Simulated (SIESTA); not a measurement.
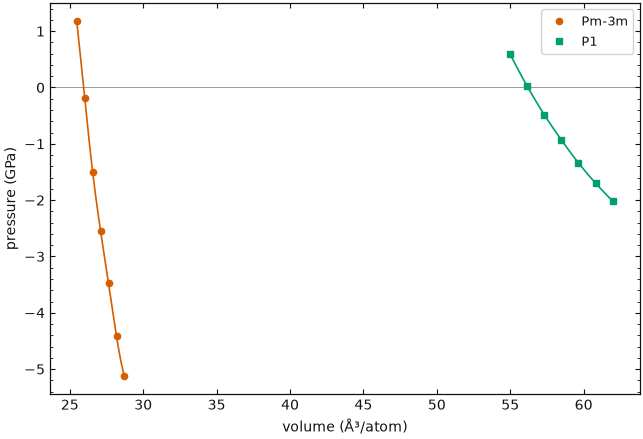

Figure. Pressure against volume, with one curve for each structure, for PbSe.

Settings that differ: Pm-3m: k mesh 7×7×7; P1: k mesh 6×6×3.

The fitted equilibrium volumes, smallest first, are Pm-3m 25.878, P1 56.191 Å³/atom. The fitted bulk moduli, smallest first, are P1 26.3, Pm-3m 59.3 GPa. For Pm-3m, the pressure falls from 1.18 GPa at volume 25.47 Å³/atom to −5.13 GPa at 28.72 Å³/atom, and changes sign near 25.94 Å³/atom. For P1, the pressure falls from 0.60 GPa at volume 54.97 Å³/atom to −2.02 GPa at 61.99 Å³/atom, and changes sign near 56.2 Å³/atom.

How it was computed, with SIESTA 5.4.2: DFT in numerical atomic orbitals with pseudopotentials, no spin polarisation; energies at scaled volumes of the given cell, shape and fractions fixed, counted from the fit's minimum, third-order Birch-Murnaghan fit. Level: PBEsol.

occupations Fermi–Dirac; smearing width 0.05 eV; potentials PseudoDojo 0.4 standard, converted to PSML, two zetas on semicore shells.

Note: mulliken charges mean little with such far-reaching orbitals; spin-orbit coupling left out, heavy elements.

Of two timed runs behind this (PBEsol equation of state; inputs of 2 to 4 atoms), the shorter took 6.9 min of wall time and the longer 19 min, on one thread of Intel Xeon Platinum 8259CL (Skylake/Cascade Lake) or Intel Xeon at 2.5 GHz (Skylake/Cascade Lake). The hosts were shared, so the times are rough.
